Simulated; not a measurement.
N

```yaml
crystal:
  lattice:
    - [0.00000, -8.18864, 5.32496]
    - [0.00000, 8.18864, 5.32496]
    - [-8.18864, 0.00000, -5.32496]
  atoms:
    - { symbol: N, position: [0.04756, 0.00000, 0.04756] }
    - { symbol: N, position: [0.79756, 0.25000, 0.04756] }
    - { symbol: N, position: [0.29756, 0.75000, 0.04756] }
    - { symbol: N, position: [0.54756, 0.50000, 0.04756] }
    - { symbol: N, position: [0.29756, 0.25000, 0.54756] }
    - { symbol: N, position: [0.54756, 0.00000, 0.54756] }
    - { symbol: N, position: [0.04756, 0.50000, 0.54756] }
    - { symbol: N, position: [0.79756, 0.75000, 0.54756] }
    - { symbol: N, position: [0.50000, 0.20244, 0.20244] }
    - { symbol: N, position: [0.25000, 0.45244, 0.20244] }
    - { symbol: N, position: [0.75000, 0.95244, 0.20244] }
    - { symbol: N, position: [0.00000, 0.70244, 0.20244] }
    - { symbol: N, position: [0.75000, 0.45244, 0.70244] }
    - { symbol: N, position: [0.00000, 0.20244, 0.70244] }
    - { symbol: N, position: [0.50000, 0.70244, 0.70244] }
    - { symbol: N, position: [0.25000, 0.95244, 0.70244] }
    - { symbol: N, position: [0.45244, 0.00000, 0.45244] }
    - { symbol: N, position: [0.20244, 0.25000, 0.45244] }
    - { symbol: N, position: [0.70244, 0.75000, 0.45244] }
    - { symbol: N, position: [0.95244, 0.50000, 0.45244] }
    - { symbol: N, position: [0.70244, 0.25000, 0.95244] }
    - { symbol: N, position: [0.95244, 0.00000, 0.95244] }
    - { symbol: N, position: [0.45244, 0.50000, 0.95244] }
    - { symbol: N, position: [0.20244, 0.75000, 0.95244] }
    - { symbol: N, position: [0.50000, 0.29756, 0.29756] }
    - { symbol: N, position: [0.25000, 0.54756, 0.29756] }
    - { symbol: N, position: [0.75000, 0.04756, 0.29756] }
    - { symbol: N, position: [0.00000, 0.79756, 0.29756] }
    - { symbol: N, position: [0.75000, 0.54756, 0.79756] }
    - { symbol: N, position: [0.00000, 0.29756, 0.79756] }
    - { symbol: N, position: [0.50000, 0.79756, 0.79756] }
    - { symbol: N, position: [0.25000, 0.04756, 0.79756] }
```

Space group P4₂/mnm; a cell that goes back to a database of computed crystals (as listed there, or changed since), not necessarily the ambient phase.

All numbers below come from DFT PBE+D3(BJ), scalar-relativistic, plane waves, PAW.

**Predict the valence pseudo-density and electron localisation function between the atoms.**

N–N (1.10 Å): ρ is about 4.6 e/Å³ halfway; the ELF peaks at about 0.85 between the atoms (inside overlapping PAW spheres, so only a guide): a short, multiple covalent bond.

**Metal or insulator at this level of theory?**

It is gapped, with a Kohn–Sham gap of 7.1 eV on the k-point mesh, an upper bound to the gap of this method.

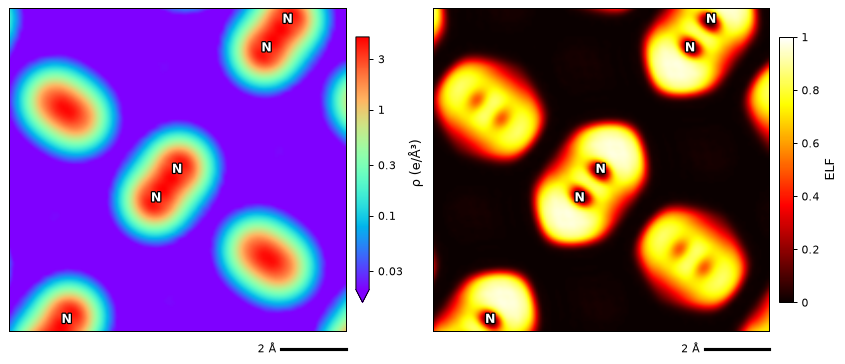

Computed valence pseudo-density and electron localisation function on the (010) plane of the calculation cell, in this order. Atoms just off the plane (N, 0.4 Å away) can leave unmarked features too.

In a PAW calculation such maps are meaningful between the atoms, not at the nuclei.

A run of the PBE+D3(BJ) single point behind this (32 atoms in its input) took 5.5 s on 4 threads of Arm Neoverse V2, with a peak memory of 1.5 GiB. Launch command: `dft run input.yaml --threads 4 --pin off --max-ram 6144MiB --backend cpu --events-out ev --progress --plain --runs-dir out`. The host was shared with other jobs. The program was a development build.
